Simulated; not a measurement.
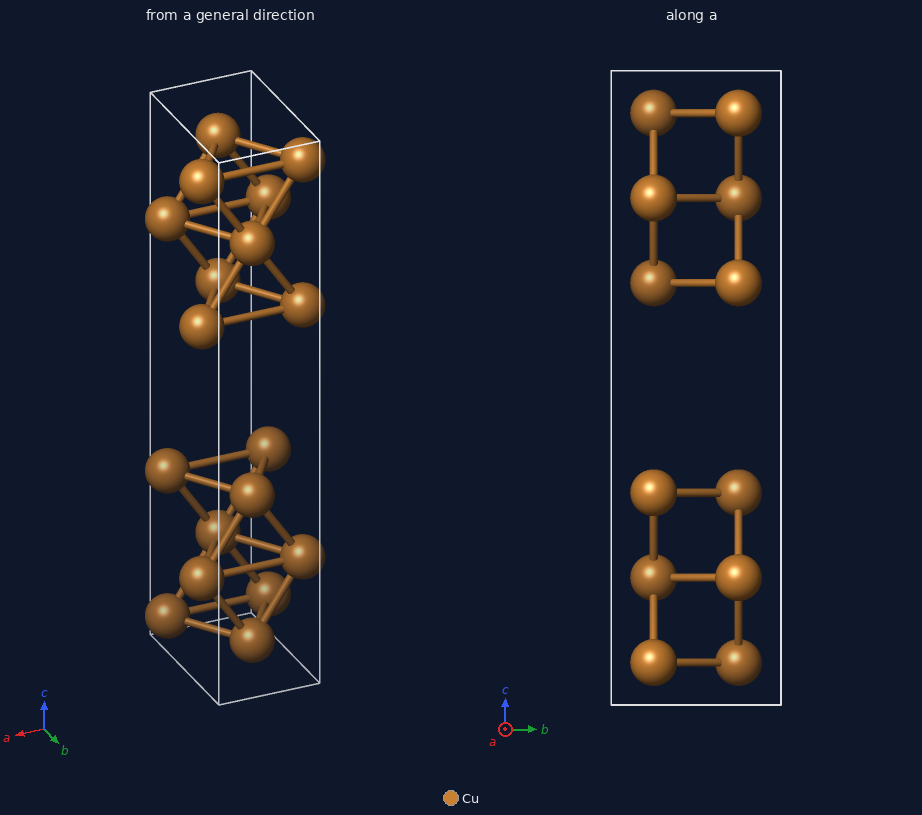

We look at a ball-and-stick model of the crystal from a general direction and along the a axis. The outline marks the conventional unit cell.

Cell parameters: a = 2.75 Å, b = 4.08 Å, c = 15.24 Å, α = 90.00°, β = 90.00°, γ = 90.00°.

A stick is drawn for Cu–Cu up to 2.76 Å (cut-off distances).

How many atoms belong to the cell?

12 (copper), counting shared atoms by their share.

Which Bravais lattice does it have?

Base-centred orthorhombic.

Give the space group.

Cmme (No. 67), with Cu on 4g, Cu on 4g and Cu on 4g.

It goes back to a structure listed in the Materials Project. The crystal was then opened or pressed together across a cut. It was the input of a calculation with the program.

The PBEsol single point behind this (6 atoms in its input) took 48 s of wall time on 2 threads of Intel Xeon Platinum 8559C (Emerald Rapids), with a peak memory of 1.4 GiB. The host was shared, so the time is rough. The program was a development build.
